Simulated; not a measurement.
System: W, space group Fm-3m (No. 225).

The given structure:
```
W
1.0
     0.00000    2.01850    2.01850
     2.01850    0.00000    2.01850
     2.01850    2.01850    0.00000
W
1
Direct
  0.00000 0.00000 0.00000
```

One of the inputs:
```
crystal:
  lattice:
    - [0.0, 1.9981128006, 1.9981128006]
    - [1.9981128006, 0.0, 1.9981128006]
    - [1.9981128006, 1.9981128006, 0.0]
  atoms:
    - { symbol: W, position: [0.0, 0.0, 0.0] }
basis:
  ecutwfc: 420
kpoints:
  mp_grid: { grid: [18, 18, 18] }
hamiltonian:
  xc: pbe
scf:
  occupations: { method: gaussian, width: 0.1 }
output:
  forces: true
  stress: true
  eigenvalues: true
```

Run as:
```bash
dft run input.yaml --threads 1 --pin off --max-ram 2560MiB --backend cpu --events-out ev --progress --plain --runs-dir out
```

Calculation: third-order Birch-Murnaghan fit to density functional energies at scaled volumes of the given relaxed cell, shape and atoms relaxed at each volume (as far as symmetry leaves them free); energies count from the fitted minimum; plane waves with PAW datasets, Γ-centred k mesh. Level: PBE, no spin polarisation.

- wave cutoff: 420 eV
- k mesh: 18×18×18
- occupations: Gaussian
- smearing width: 0.1 eV

Predict the energy above the minimum and pressure against volume. The volume takes the values 14.474, 14.968, 15.461, 15.955, 16.448, 16.942, 17.435, 18.093 Å³/atom.

A third-order Birch–Murnaghan fit gives V0 = 16.44 Å³/atom, B0 = 283 GPa and B′ = 4.0. The energy above the minimum is 257.9 meV/atom at volume 14.474 Å³/atom and 124.5 meV/atom at 18.093 Å³/atom; the lowest computed point is at volume 16.448 Å³/atom (0.1 meV/atom). The pressure falls from 46.66 GPa at volume 14.474 Å³/atom to −22.32 GPa at 18.093 Å³/atom, and changes sign near 16.45 Å³/atom. The solid is metallic at every point.

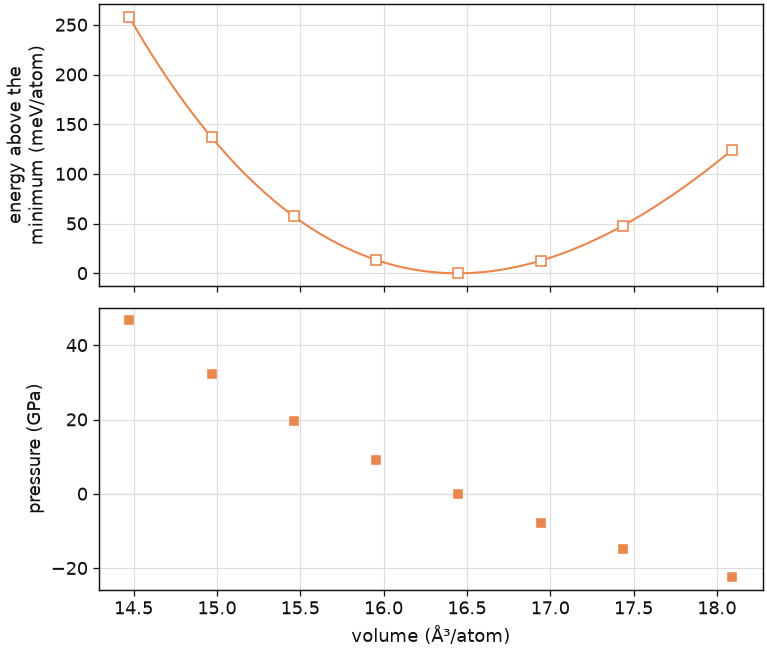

Wall times, where recorded: PBE single point (7 runs), 1.4 to 1.8 s each; PBE cell relaxation, 8.7 s. They ran on one thread of Arm Neoverse V2. This isn't a like-for-like benchmark. The hosts were shared, and the program was a development build.
